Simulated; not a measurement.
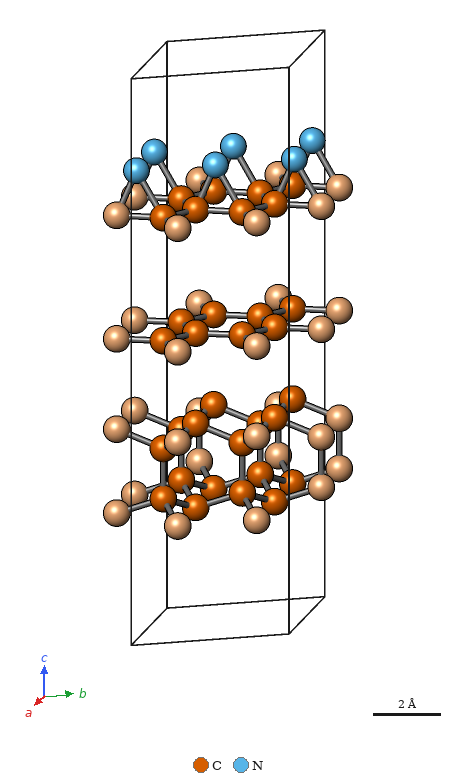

*The starting structure (ball-and-stick view of the 2 × 2 repeat of the cell, with the vacuum cut short, seen slightly off an axis; neighbours outside the cell are drawn fainter). An atom can appear more than once, as a periodic image.*

Near neighbours in the periodic cell (some may lie outside the picture): C has 3 C at 1.44 to 1.53 Å; C has 4 C at 1.53 to 1.56 Å; C has 3 C at 1.44 Å and 1 N at 1.48 to 1.65 Å; N has 2 C at 1.48 to 1.65 Å.

## Geometry relaxation, with input and output: C8N (part 1 of 4)

The run: geometry relaxation of C8N (slab, 9 atoms in the cell). Method and program: DFT PBEsol, scalar-relativistic, plane waves, PAW, spin-polarised.

The structure derives from an entry of the Crystallography Open Database. The input holds or restrains some coordinates. It belongs to a series of runs on one base structure; here: N over the place (0/4, 1/4) of the surface cell, its height relaxed.

### Input
```yaml
crystal:
  lattice:
    - [2.4988149563, 0.0, 0.0]
    - [-1.2494074781, 2.1640372315, 0.0]
    - [0.0, 0.0, 25.763868273]
  atoms:
    - { symbol: C, position: [0.3333333333, 0.6666666667, 0.3299194015] }
    - { symbol: C, position: [0.6666666667, 0.3333333333, 0.3502041956] }
    - { symbol: C, position: [0.6666666667, 0.3333333333, 0.4106688376] }
    - { symbol: C, position: [0.3333333333, 0.6666666667, 0.4309536318] }
    - { symbol: C, position: [0.3333333333, 0.6666666667, 0.5397810204] }
    - { symbol: C, position: [0.6666666667, 0.3333333333, 0.5403661502] }
    - { symbol: C, position: [0.6666666667, 0.3333333333, 0.6885463836] }
    - { symbol: C, position: [0.3333333333, 0.6666666667, 0.6885498352] }
    - { symbol: "N", position: [0.3333333333, 0.9166666667, 0.7405606585], spin: 3.0 }
basis:
  ecutwfc: 420
kpoints:
  mp_grid: { grid: [12, 12, 1] }
hamiltonian:
  xc: pbesol
scf:
  occupations: { method: gaussian, width: 0.05 }
output:
  forces: true
  eigenvalues: true
  populations: true
  write_density: true
  write_potential: true
  elf: true
  volumetric_format: npy
magnetization:
  spin_polarized: true
relax:
  adjacent_minimum: "off"
  f_tol: 0.02
  max_steps: 25
  constraints: [{ sites: [0, 1, 2, 3, 4, 5, 6, 7] }, { site: 8, fix: xy }]
efield:
  axis: 3
  dipole_correction: true
  ramp_width: 0.04
```

Machine: 2 threads of AMD EPYC (Zen 5), 32 GiB of memory available, shared host.

Command:
```bash
dft run input.yaml --threads 2 --pin off --max-ram 5120MiB --backend cpu --events-out ev --progress --plain --runs-dir out
```

### The program's output
```
Engine: dft, x86_64-unknown-linux-gnu
Pseudopotentials: kind: paw
Pseudopotential: C, paw, valence charge 4, recommended cutoff 420 eV (normal), C.paw
Pseudopotential: N, paw, valence charge 5, recommended cutoff 420 eV (normal), N.paw
Functional definition: PBEsol
  exchange = pbesol_x
  correlation = pbesol_c
Crystal: 9 atoms, lattice volume = 139.319 Å³
Basis set: ecut = 420 eV, 2697 PW (Γ), exchange–correlation on 36×36×360 points (8 copies of the dense FFT grid, shifted against one another)
Bands: 29, of which v1, the nominal top of the filled ones, is band 19 counted from 1 (18 counted from 0)
Symmetry: 1 space group operations
k-points: 74 of 144 (time reversal used)
Non-local potential: C, projectors of the file, l = 0: 2, l = 1: 2, l = 2: 1
Non-local potential: N, projectors of the file, l = 0: 2, l = 1: 2, l = 2: 1
PAW form: soft (Blöchl's): semilocal exchange-correlation on the pseudo side does not see the compensation charge
PAW frozen core: C, regenerated for the run's functional, and the local potential with it (the file was generated under x = pbe(κ = 0.804, μ = 0.2195149727645171), c = pbe(β = 0.06672455060314922))
PAW frozen core: N, regenerated for the run's functional, and the local potential with it (the file was generated under x = pbe(κ = 0.804, μ = 0.2195149727645171), c = pbe(β = 0.06672455060314922))
PAW one-centre angular grid: C, 110 points (default); XC on 64 Gauss nodes
PAW one-centre angular grid: N, 110 points (default); XC on 64 Gauss nodes
Starting moments: Σ|m| = 3 μB on 1 of 9 sites
Initial wavefunctions: pseudopotential atomic-orbital guess
Functional: x = pbesol(κ = 0.804, μ = 0.12345679012345678), c = pbesol(β = 0.046)
```

Time and hardware: the PBEsol relaxation behind this (9 atoms in its input) took 85 s of wall time on 2 threads of AMD EPYC 9R45 (Zen 5). The machine was shared with other jobs. The program was a development build.
